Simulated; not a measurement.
## A series of single points on NbRh

System: NbRh (Pmm2, 2 atoms in the cell).
Method: DFT PBEsol, scalar-relativistic, plane waves, PAW, no spin polarisation.

The 8 runs differ only in the geometry, by a shift of atoms along one path in a fixed cell. The shift s is measured from run 5: Rh2 moves along the Cartesian direction (1.00, 0.00, 0.00). The structure derives from an entry of the Crystallography Open Database.

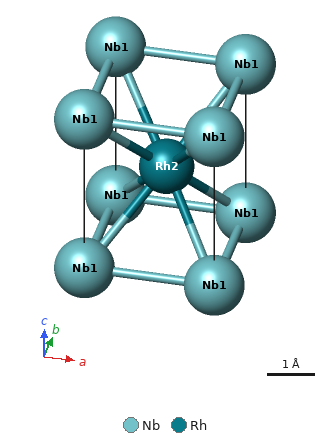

Figure 1. The structure of run 5 (ball-and-stick view of the cell of the calculation, seen at an oblique angle; atoms are numbered from 1 in the order of the input). An atom can appear more than once, as a periodic image.

## Input of run 5
```yaml
crystal:
  lattice:
    - [2.842, 0.0, 0.0]
    - [0.0, 2.842, 0.0]
    - [0.0, 0.0, 3.809]
  atoms:
    - { symbol: Nb, position: [0.0, 0.0, 0.0] }
    - { symbol: Rh, position: [0.5131949331, 0.5, 0.5] }
basis:
  ecutwfc: 420
kpoints:
  mp_grid: { grid: [16, 16, 12] }
hamiltonian:
  xc: pbesol
scf:
  occupations: { method: gaussian, width: 0.15 }
output:
  forces: true
  stress: true
  eigenvalues: true
```

Command:
```bash
dft run input.yaml --threads 1 --pin off --max-ram 2560MiB --backend cpu --events-out ev --progress --plain --runs-dir out
```

Run 7 differs from it as follows:
```diff
-    - { symbol: Rh, position: [0.5131949331, 0.5, 0.5] }
+    - { symbol: Rh, position: [0.5263898663, 0.5, 0.5] }
```

## Results, with one run withheld

```csv
run,shift s of Rh2 (Å),"free energy per atom, from the lowest run given (meV)",pressure (GPa),force along the path (eV/Å)
1,−0.1375,10.59,−0.24,0.432
2,−0.0875,2.51,−0.62,0.215
3,−0.0250,0.00,−0.74,−0.053
4,−0.0125,0.50,−0.72,−0.107
5,0.0000,1.34,−0.68,−0.161
6,0.0250,4.02,−0.55,−0.269
7,0.0375,?,?,?
8,0.0500,8.06,−0.36,−0.378
```

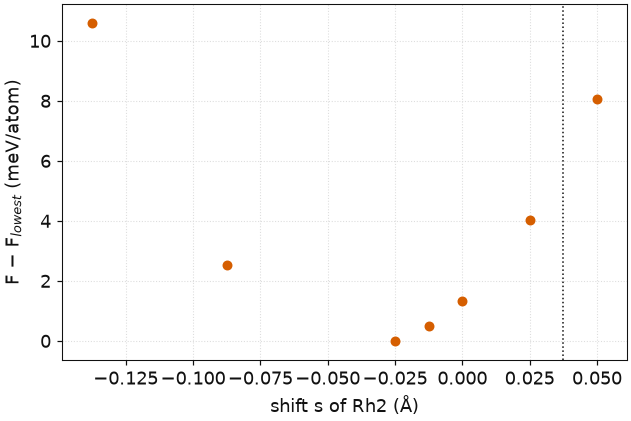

Figure 2. Free energy per atom of the runs given; the dotted line marks run 7.

Estimate the energy of run 7 from the others.

A cubic polynomial in the coordinate, fitted to the 7 runs given, misses them by at most 0.01 meV per atom. With x = s + 0.0268, it reads F = −0.050491 + 23.073 x + 1075.1 x² − 13.842 x³ (meV per atom). At run 7 it gives 5.87 meV per atom, and the run itself gives 5.87. The slope of the fit gives a force −dF/ds of −0.322 eV/Å along the path (summed over the atoms that move), and the printed forces give −0.323 eV/Å. The fit has its minimum at s = −0.0375 Å.

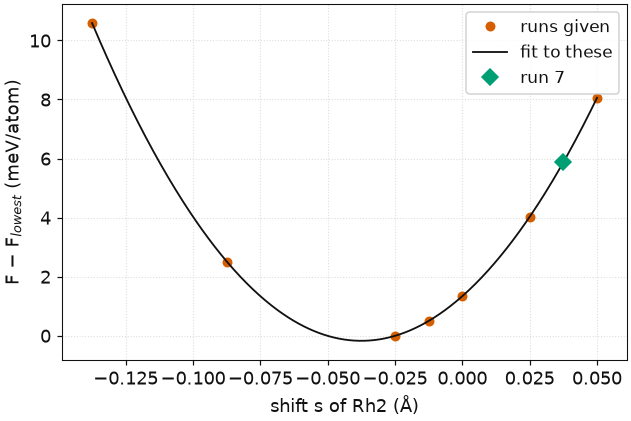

Figure 3. The fit and the withheld run.

## Output, shortened to warnings, some set-up lines, iterations and results (run 7)
```
Basis set: ecut = 420 eV, 617 PW (Γ), exchange–correlation on 40×40×54 points (8 copies of the dense FFT grid, shifted against one another)
Symmetry: 4 space group operations
k-points: 567 of 3072 (time reversal used)
Initial density: superposition of atomic densities (neutral atoms: chi_scale 0, normalization atom), corrected by the library's trained network
[...]
SCF iter   1: F=—  HF=-10835.046871 eV  |F-HF|=—  |Δ(HF+E_count)|=         —  Δρ=5.73e-3  dr2=7.97e-3  ethr=1.77e-3  ⟨swp⟩=4.3  Hψ=42704  notcnv=0
SCF iter   2: F=—  HF=-10835.047200 eV  |F-HF|=—  |Δ(HF+E_count)|=   3.29e-4  Δρ=3.53e-3  dr2=5.12e-3  ethr=2.66e-5  ⟨swp⟩=2.1  Hψ=18336  notcnv=0
SCF iter   3: F=—  HF=-10835.046273 eV  |F-HF|=—  |Δ(HF+E_count)|=   9.27e-4  Δρ=5.19e-4  dr2=7.92e-5  ethr=1.71e-5  ⟨swp⟩=2.2  Hψ=14291  notcnv=0
SCF iter   4: F=—  HF=-10835.046258 eV  |F-HF|=—  |Δ(HF+E_count)|=   1.53e-5  Δρ=1.42e-4  dr2=9.13e-6  ethr=2.64e-7  ⟨swp⟩=2.4  Hψ=16572  notcnv=0
SCF iter   5: F=—  HF=-10835.046256 eV  |F-HF|=—  |Δ(HF+E_count)|=   1.41e-6  Δρ=2.89e-5  dr2=1.51e-7  ethr=3.04e-8  ⟨swp⟩=2.5  Hψ=15103  notcnv=0
SCF iter   6: F=-10835.046256 eV  HF=-10835.046256 eV  |F-HF|=1.87e-9  |Δ(HF+E_count)|=   2.46e-8  Δρ=5.01e-6  dr2=3.59e-9  ethr=3.33e-10  ⟨swp⟩=4.4  Hψ=36041  notcnv=0
SCF 1 converged in 6 iterations: F = -10835.046256 eV  dr2 = 3.59e-9
SCF converged after 6 iterations
Free energy (F): -10835.046256 eV
Harris-Foulkes:  -10835.046256 eV  (|F-HF|=1.87e-9)
Internal energy: -10835.026657 eV  (E = F + TS)
E sigma→0 (E₀):  -10835.036456 eV
Entropy (-TS):   -0.019600 eV (-9.800 meV/atom)
Fermi energy:    20.539898 eV
--- Per-component energies (eV) ---
  E_band       = -152.345835
  E_kinetic    = 970.063920
  E_local      = -2370.378829  (includes V_loc(G=0)·N_el)
  E_nonlocal   = 476.829863
  E_hartree    = 821.791656
  E_xc         = -396.242127
  E_vxc        = -491.981470  (∫ρ·V_xc dr)
  E_paw        = -6541.431841  (= ΣΔE_a)
  E_vpaw       = -380.464687  (= ΣTr[D̂ρ^β])
  E_aug_tail   = 0.000829  (compensation charges beyond the density's cutoff)
  E_ewald      = -3796.125037
  E_core_change = 0.464909  (= ΣΔE_core)
  E_smearing   = -0.019600  (= −TS)
  E_closure    = -0.000000  (closes the sum)
  Σ components = -10835.046256   (vs F -10835.046256, Δ=0.00e0)
--- Forces (eV/Å), atoms counted from 1 ---
  atom   1  Nb     0.32289432     0.00000000     0.00000000
  atom   2  Rh    -0.32290972     0.00000000     0.00000000
  max |Σ_I F_I| component: 1.54e-5 eV/Å
--- Stress (GPa, compression-positive) ---
       -1.189926       0.000000       0.000000
        0.000000      -0.979885       0.000000
        0.000000       0.000000       0.777869
  P = ⅓ Tr σ = -0.4640 GPa (-4.640 kbar)
```

Cost: 8 timed runs behind this (PBEsol single point; inputs of 2 atoms) took 18 to 26 s of wall time each (median 22 s), on one thread of Arm Neoverse V2. The hosts were shared, so the times are rough. The program was a development build.
